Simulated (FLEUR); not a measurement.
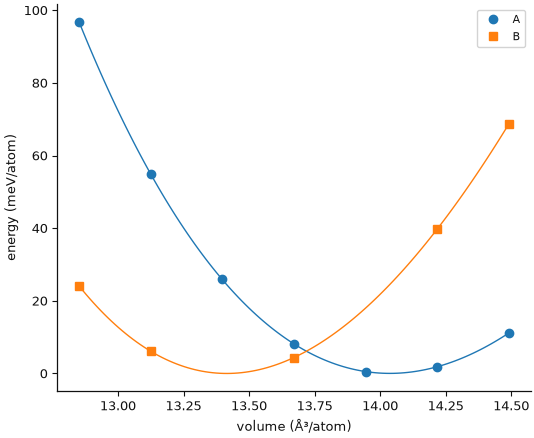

The figure compares two calculations of the energy against volume, each curve from its own zero. The first is for Rh, space group Fm-3m (No. 225).

The cell holds 1 atom.

Calculation (FLEUR MaX-R8.1 (later development tree)): all-electron LAPW DFT, no spin polarisation; energies at scaled volumes of the given cell, shape and fractions fixed, counted from the fit's minimum, third-order Birch-Murnaghan fit. Level: PBE.

- k mesh: 12×12×12
- occupations: Fermi–Dirac
- smearing width: 0.05 eV
- potentials: all electron
- program settings: basis FLAPW, kmax 4.26 1/bohr

In the second, the level changes from PBE to AM05.

**Which of A and B is the second calculation, and what did the change do?**

B. The equilibrium volume falls from 14.04 to 13.41 Å³/atom (−4.5 %) and the bulk modulus rises from 259 to 299 GPa (+15 %).

V0 and the bulk modulus come from third-order Birch–Murnaghan fits.
